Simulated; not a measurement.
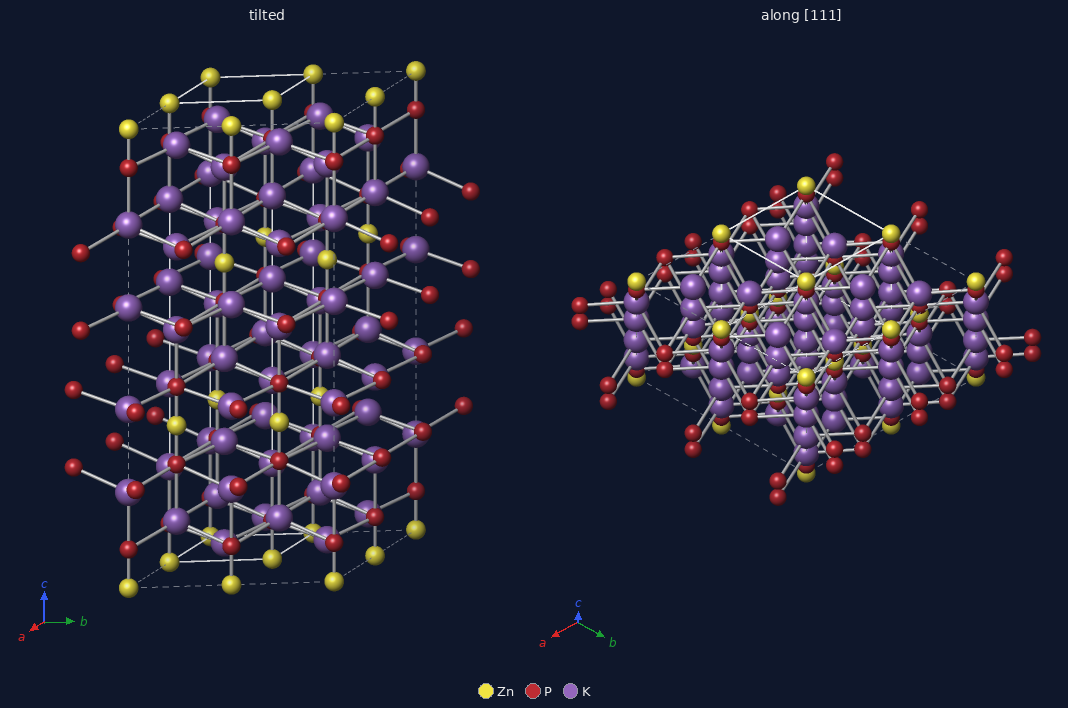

Shown here is a ball-and-stick view of the crystal, taken slightly off an axis and along [111]. Shown are 2×2×1 repeats of the conventional unit cell, one of them outlined in solid lines. Some atoms of the next cells are drawn as well. Cell: a = 5.620 Å, b = 5.620 Å, c = 25.896 Å, α = 90.00°, β = 90.00°, γ = 120.00°.

In words:

The solid is K4ZnP2. Space group: R-3m (No. 166). Lattice: rhombohedral (trigonal R). The cell comprises 3 formula units: 12 K, 3 Zn, 6 P. Each Zn has two P in a linear arrangement at about 2.2 Å. P is coordinated by seven K and one Zn in a distorted cubic arrangement (about 3.2 to 3.4 Å to K, 2.2 Å to Zn). K takes two kinds of site: 6c with three P at about 3.3 Å; 6c with four P in a distorted tetrahedral arrangement at about 3.2 to 3.4 Å. With all bonds counted the structure is a three-dimensional framework. Leaving out the bonds to K, what remains is separate ZnP2 groups.

The picture shows a structure as deposited in the Crystallography Open Database, scaled to 97.7 % of the listed volume; the geometry isn't optimised. A calculation with the program used it as input.

Run time: the run behind this (7 atoms in its input) needed 73 s on one thread (processor not recorded). The program was a development build.
